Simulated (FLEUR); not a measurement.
System: PtTe, space group R-3m (No. 166), 4 atoms in the primitive cell. The cell is scaled at fixed shape and fractional positions; at the middle volume, a = 3.963 Å, c = 19.983 Å (hexagonal axes). Level of theory: LDA, all-electron, no spin polarisation, no spin-orbit coupling, 8×8×8 k mesh, Fermi-Dirac smearing of 0.05 eV; code FLEUR MaX-R8.1 (later development tree).

It is a metal. At 22.65 Å³/atom some levels near the Fermi level are Z double above at +1.23 eV, L single above at +0.31 eV and L single below at −1.05 eV (named by k point, degeneracy and side).

**How does each level move against the Fermi level from 21.29 Å³/atom to 24.01 Å³/atom?**

Z double above goes from +1.36 to +1.13 eV, L single above stays near +0.31 eV and L single below goes from −1.15 to −0.95 eV.

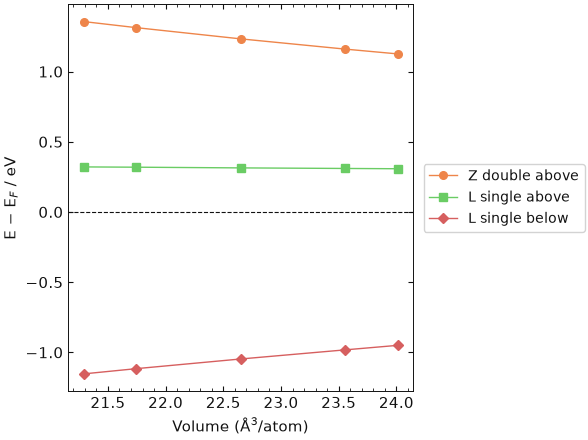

Levels at named k points against volume, from the Fermi level of each run. Each is named by its point, its degeneracy (spin aside) and its side of the Fermi level at the middle volume, where it is the nearest level on that side.

```csv
volume,Z double above (eV),L single above (eV),L single below (eV)
21.29 Å³/atom,1.36,0.32,−1.15
21.75 Å³/atom,1.31,0.32,−1.12
22.65 Å³/atom,1.23,0.31,−1.05
23.56 Å³/atom,1.16,0.31,−0.98
24.01 Å³/atom,1.13,0.31,−0.95
```

Spin-orbit coupling is left out, which matters for Pt and Te. The Fermi level is that of this mesh and smearing.

Run times: 5 timed runs behind this (LDA equation of state; inputs of 4 atoms) took 22 to 24 min of wall time each (median 23 min), on one thread of Arm Neoverse V1. Launch command: `inpgen -f crystal.txt -profile fastHighL; fleur_MPI`. The hosts were shared with other jobs.
